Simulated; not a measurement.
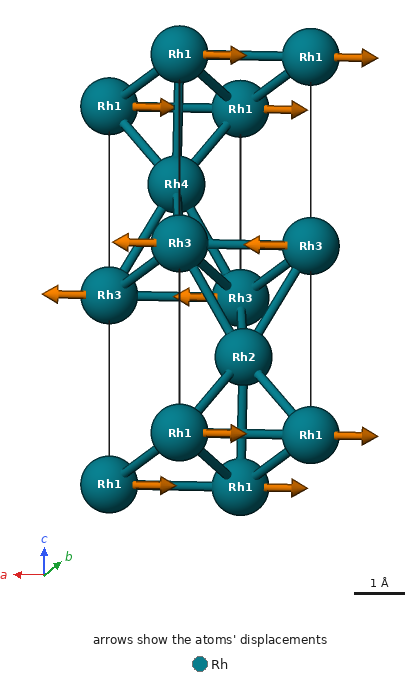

The lowest optical mode of a crystal of Rh relaxed at 5 GPa, space group P6₃/mmc (No. 194), at the zone centre. The orange arrows are the displacements of the atoms (eigenvector over the root of the mass), of arbitrary overall length and sign. The picture is a ball-and-stick view of the cell of the calculation, seen from a free direction.

Method: DFT PBEsol, scalar-relativistic, plane waves, PAW.

The input:
```yaml
crystal:
  lattice:
    - [2.6644442623, 0.0, 0.0]
    - [-1.3322221312, 2.3074764181, 0.0]
    - [0.0, 0.0, 8.6849126519]
  atoms:
    - { symbol: Rh, position: [0.0, 0.0, 0.0] }
    - { symbol: Rh, position: [0.3333333333, 0.6666666667, 0.25] }
    - { symbol: Rh, position: [0.0, 0.0, 0.5] }
    - { symbol: Rh, position: [0.6666666667, 0.3333333333, 0.75] }
basis:
  ecutwfc: 420
kpoints:
  mp_grid: { grid: [18, 18, 6] }
hamiltonian:
  xc: pbesol
scf:
  occupations: { method: fermi_dirac, width: 0.15 }
output:
  eigenvalues: true
phonons:
  method: dfpt
  eigenvectors: true
```

Launched with:
```bash
dft run input.yaml --threads 1 --pin off --max-ram 3072MiB --backend cpu --events-out ev --progress --plain --runs-dir out
```

The frequencies depend somewhat on the k-mesh and the smearing.

### Is the structure stable against all modes at this point?

Yes: this softest mode has a real frequency, and so have all others here. That speaks for this wave vector alone: the rest of the zone isn't judged here. This is the E₂u mode (doubly degenerate; one member of the set is drawn) at 95 cm⁻¹, the lowest optical level, silent by symmetry (neither infrared- nor Raman-active). The Rh (2c) atoms stay at rest; atoms of one kind move against one another, with no net shift of their sublattice.

Cost: the PBEsol phonon run behind this took 8.3 min of wall time on one thread of Intel Xeon 6975P-C (Granite Rapids), with a peak memory of 2.5 GiB. The host was shared with other jobs. The program was a development build.
